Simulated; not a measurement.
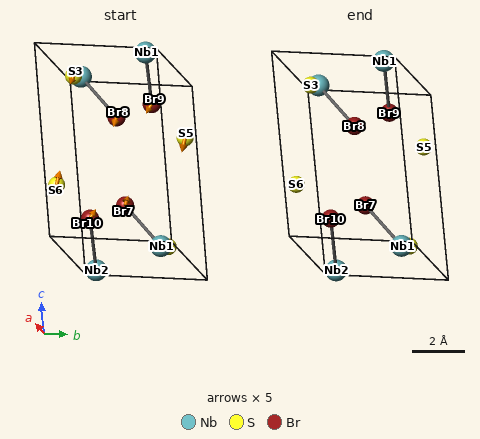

The structure of a crystal of NbS₂Br₂ (built on the database structure type) before (left) and after (right) a relaxation, at one scale. The orange arrows give the displacements (the part carried along by the change of the cell is left out), magnified 5 times.

A ball-and-stick model of the cell of the calculation, seen from a free direction.

Computed with DFT, r2SCAN+rVV10, plane waves, PAW. Set-up: plane-wave cutoff 500 eV; k-point mesh 4 × 4 × 4; occupations fermi dirac; smearing width 0.03 eV; no spin polarisation; cell and atoms relaxed; force threshold 0.01 eV/Å; at most 120 steps.

Summarise the run.

After 5 accepted moves (6 points after the start) the energy has fallen by 7.9 meV per atom. The largest force component goes from 0.26 to 0.0041 eV/Å. The pressure goes from 1.13 to 0.00 GPa. The SCF was repeated once at an unchanged geometry on a basis and grid sized afresh for the cell, which shifted the energy by 0.1 meV per atom at most. The largest moves relative to the cell, 0.12 Å, are those of S atoms. Largest moves by element: S 0.12 Å, Br 0.09 Å, Nb 0.01 Å. The volume changes by −3.6 %, with a 6.515 → 6.562 Å (+0.7 %), b 6.520 → 6.570 Å (+0.8 %), c 7.576 → 7.265 Å (−4.1 %), β 68.5° → 67.4°, γ 60.3° → 60.5°. Among the contacts that change: Br–Nb 2.706 → 2.739 Å, Br–Nb 2.737 → 2.767 Å, Nb–S 2.467 → 2.477 Å, Nb–S 2.479 → 2.487 Å. The space group stays P-1 (No. 2). The run took 4.7 min on 4 threads of AMD EPYC (Zen 3), on a shared host, peak memory 1.7 GiB.
